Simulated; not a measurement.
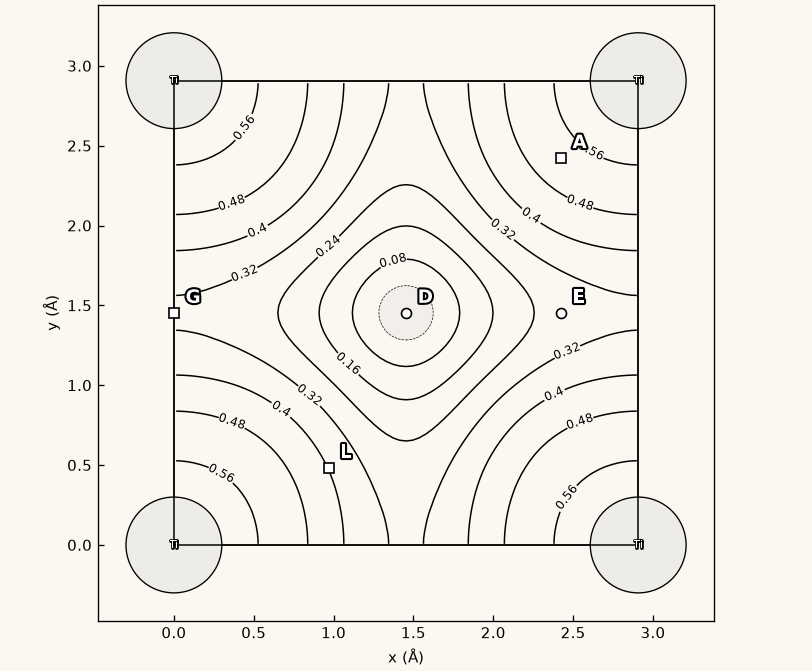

Cl on a Ti(100) slab cut from the Fm-3m phase, its upper half relaxed before the scan (12 atoms of substrate and one adsorbate in a 2 × 2 cell). Cl is moved over the surface cell; relaxed at each place: the height of the adsorbate's atoms; substrate rigid; the origin of the map has the adsorbate above Ti9. Places are given modulo a cell vector. The map is drawn in real space over the plane of the surface. The grid has 6 × 6 points; 10 points were computed and 26 follow by symmetry. Places are given in fractions of the 1 × 1 surface cell. Energies are in eV, from the lowest grid point. Level of theory: DFT PBE, scalar-relativistic, plane waves, PAW. Settings: cutoff 420 eV, k-mesh 5×5×1, gaussian smearing 0.1 eV, no spin polarisation.

In the figure: contour lines labelled in eV, labelled circles for the atoms of the top layer and small ones for the second layer, the outline of one cell of the plane, lettered points. Between grid points the surface is interpolated.

### Is E the lowest point of the computed grid?

No. E lies 0.274 eV above the lowest grid point, which is at a fourfold hollow over a second-layer Ti atom, (3/6, 3/6) of the cell vectors.

### What kind of point is each of A, D, G, L: minimum, saddle, maximum or slope?

A: on a slope; D: minimum; G: saddle point; L: on a slope. (In these two coordinates alone; a stationary point may lie a little off the grid point.)

PAW datasets: the set soft_1.

A run of the calculation behind this (13 atoms in its input) took 7.4 min on 4 threads of Arm Neoverse V2. Launch command: `dft run input.yaml --threads 4 --pin off --max-ram 12288MiB --backend cpu --events-out ev --progress --plain --runs-dir out`. The host was shared, and the program was a development build.
